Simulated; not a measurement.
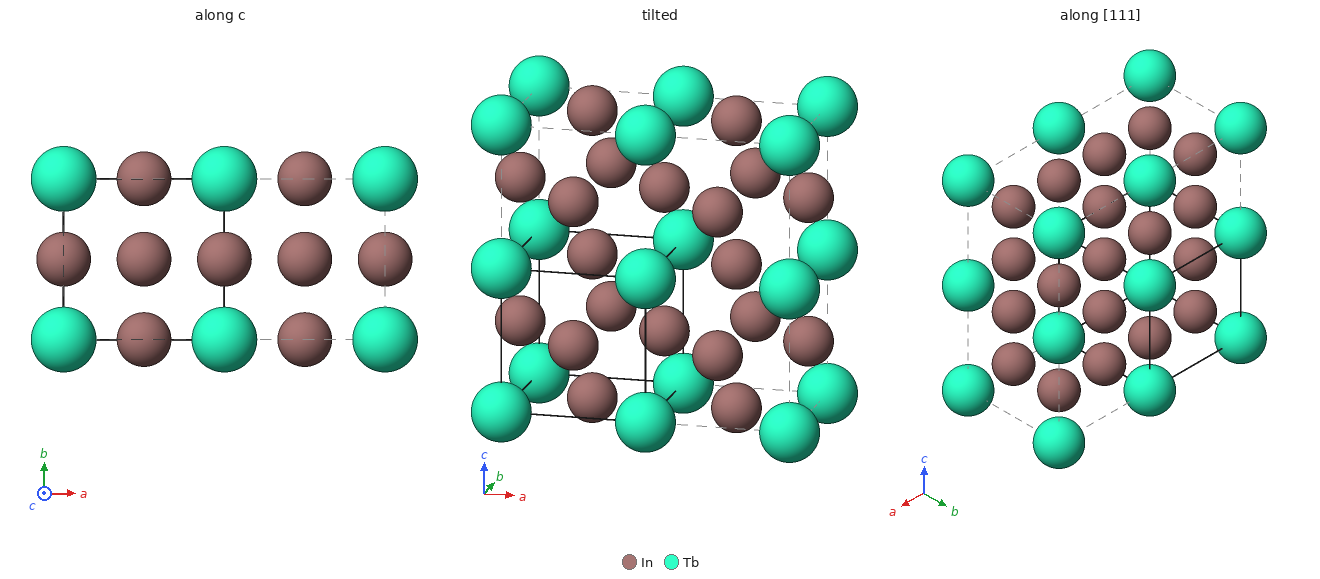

We look at a spheres-only model of the crystal along the c axis, slightly off an axis and along [111]. The structure is repeated 2×1×2 times; solid lines mark one conventional unit cell. Cell: a = 4.558 Å, b = 4.558 Å, c = 4.558 Å, α = 90.00°, β = 90.00°, γ = 90.00°.

What structure is drawn here?

The stoichiometry is TbIn3. Space group Pm-3m (No. 221), lattice primitive cubic. It belongs to the family called Cu₃Au (L1₂) type. With Z = 1, the cell contains 1 Tb, 3 In. Each In atom has eight In and four Tb in a cuboctahedral arrangement (about 3.2 Å to In, 3.2 Å to Tb) around it. Tb is coordinated by twelve In in a cuboctahedral arrangement at about 3.2 Å.

Shown is a structure as deposited in the Crystallography Open Database, scaled to 98.0 % of the listed volume, as it stood before any relaxation. The program was used for an electronic-structure calculation on it.

At this level of theory the cell isn't at rest (compressed, at 4 GPa), so its distances can differ from those at equilibrium, the more so the softer the solid.

The run behind this (8 atoms in its input) needed 39 s of wall time on one thread (processor not recorded). The program was a development build.
